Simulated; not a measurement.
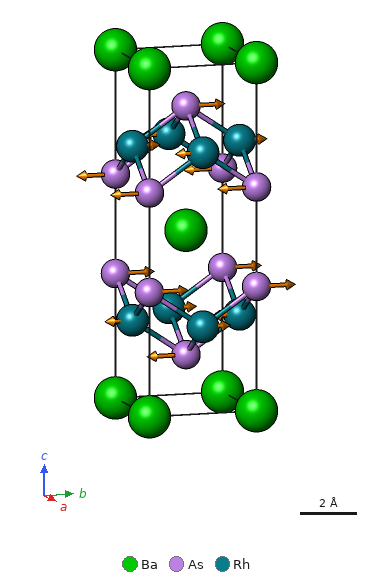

One vibrational mode of a crystal of BaAs2Rh2 at the zone centre. Displacements are drawn as orange arrows; their common scale and sign are arbitrary. The picture is a ball-and-stick view of the conventional cell (2 times the calculation's cell), seen slightly off an axis. Lengths and directions refer to the drawn axes. Only the shorter bonds are drawn.

All numbers below come from DFT PBEsol, scalar-relativistic, plane waves, PAW. Set-up: plane-wave cutoff 420 eV; k-point mesh 12 × 12 × 12; occupations fermi dirac; smearing width 0.15 eV; no spin polarisation.

The frequencies depend somewhat on the k-mesh and the smearing.

> Describe the mode and give its frequency.

This is the E_g mode (doubly degenerate; one member of the set is drawn) at 16.4 meV, optical level 3 of 8, counted from below, Raman-active by symmetry. The Ba atoms stay at rest; all motion is along b; atoms of one kind move against one another, with no net shift of any sublattice; the kinetic energy is shared as As 70 %, Rh 30 %.

The PBEsol phonon run behind this took 15 min on 2 threads of Arm Neoverse V1, with a peak memory of 4.2 GiB. The command was `dft run input.yaml --threads 2 --pin off --max-ram 7168MiB --backend cpu --events-out ev --progress --plain --runs-dir out`. The host was shared, so the time is rough. The program was a development build.
